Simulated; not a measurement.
```
CELL_PARAMETERS angstrom
3.65412 0.00000 0.00000
-1.82706 3.16456 0.00000
0.00000 0.00000 30.45242
ATOMIC_POSITIONS crystal
Zr 0.00000 0.00000 0.87597
Zr 0.66667 0.33333 0.20930
Zr 0.33333 0.66667 0.54264
Zr 0.66667 0.33333 0.45736
Zr 0.33333 0.66667 0.79070
Zr 0.00000 0.00000 0.12403
Br 0.66667 0.33333 0.94096
Br 0.00000 0.00000 0.60763
Br 0.33333 0.66667 0.27430
Br 0.66667 0.33333 0.72570
Br 0.00000 0.00000 0.39237
Br 0.33333 0.66667 0.05904
N 0.00000 0.00000 0.80495
N 0.66667 0.33333 0.13828
N 0.33333 0.66667 0.47161
N 0.66667 0.33333 0.52839
N 0.33333 0.66667 0.86172
N 0.00000 0.00000 0.19505
```

Space group R-3m. The cell comes from a database of computed structures, not from a measurement.

The calculation used DFT PBE, scalar-relativistic, plane waves, PAW.

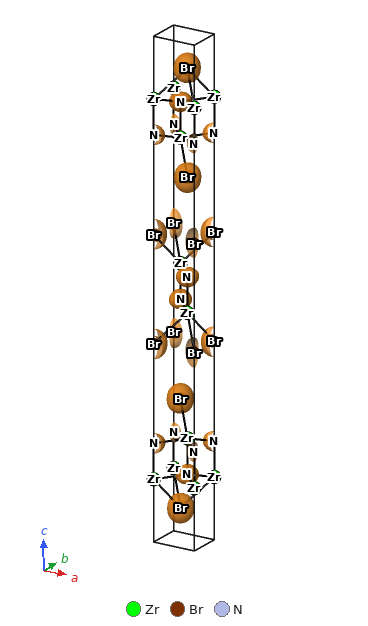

ZrBrN. Density of the Kohn–Sham states from −3.3 to −1.7 eV about the valence-band maximum (the middle third of the upper valence band), scaled to one electron a cell: orange surface at 0.03 1/Å³, in the conventional cell seen slightly off an axis.

The plotted fields are those of the smooth pseudo-waves, so they aren't physical inside the PAW spheres.

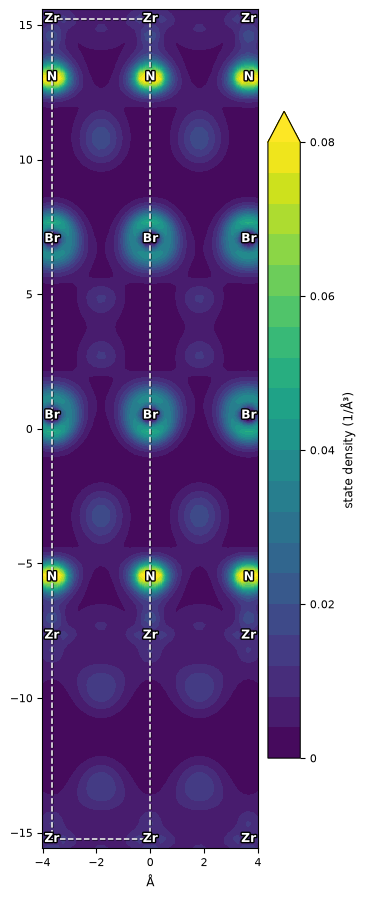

Second picture: a map on the (100) plane of the conventional cell.

Q: What is the character of these states?

A: Projected on a minimal set of atomic orbitals (Löwdin), they are Br 4p (55 %), N 2p (25 %) and Zr 4d (15 %). In space (atomic cells sized by Bader volumes) the density divides as Br about 55 %, N about 30 % and Zr about 10 %.

Cost: of two timed runs behind this (inputs of 6 atoms), the shorter took 51 s of wall time and the longer 88 s, on 2 threads of Arm Neoverse N1. Launch command: `dft run input.yaml --threads 2 --pin off --max-ram 4096MiB --backend cpu --events-out ev --progress --plain --runs-dir out`. The hosts were shared with other jobs. The program was a development build.
